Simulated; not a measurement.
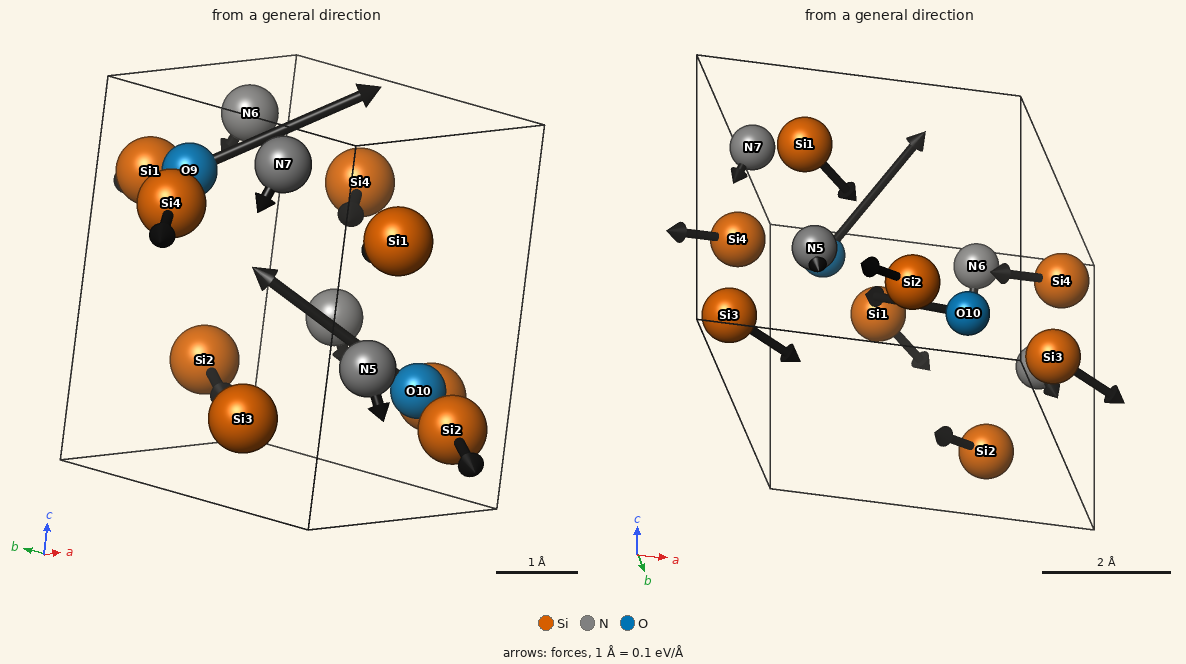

Structure drawing (spheres-only), viewed from two general directions. The wireframe shows the simulation cell. The arrows are the computed forces on the atoms.

System: Si$_{2}$N$_{2}$O. Level of theory and settings: DFT, PBE, plane waves, PAW, a cutoff energy of 420 eV, a 6×6×6 sampling of the Brillouin zone, Fermi-Dirac smearing of 0.02 eV, no spin polarisation.

Question: Is the structure at a minimum of the energy?

Answer: No. The atoms still feel forces of up to about 0.23 eV/Å, far above a usual threshold of 0.01 to 0.03 eV/Å.

Question: Identify the atom with the maximum force.

Answer: O9 and O10, about 0.23 eV/Å.

Provenance: a structure listed in the Materials Project. Earlier steps of the study, as a rule a relaxation of our own, may have changed the cell and positions, so they can lie some per cent off the listed ones. The program was used for an electronic-structure calculation on it.

Run time: the PBE band structure behind this (10 atoms in its input) took 3.3 s of wall time on 4 threads of AMD EPYC 9B45 (Zen 5), with a peak memory of 0.55 GiB. The host was shared with other jobs. The program was a development build.
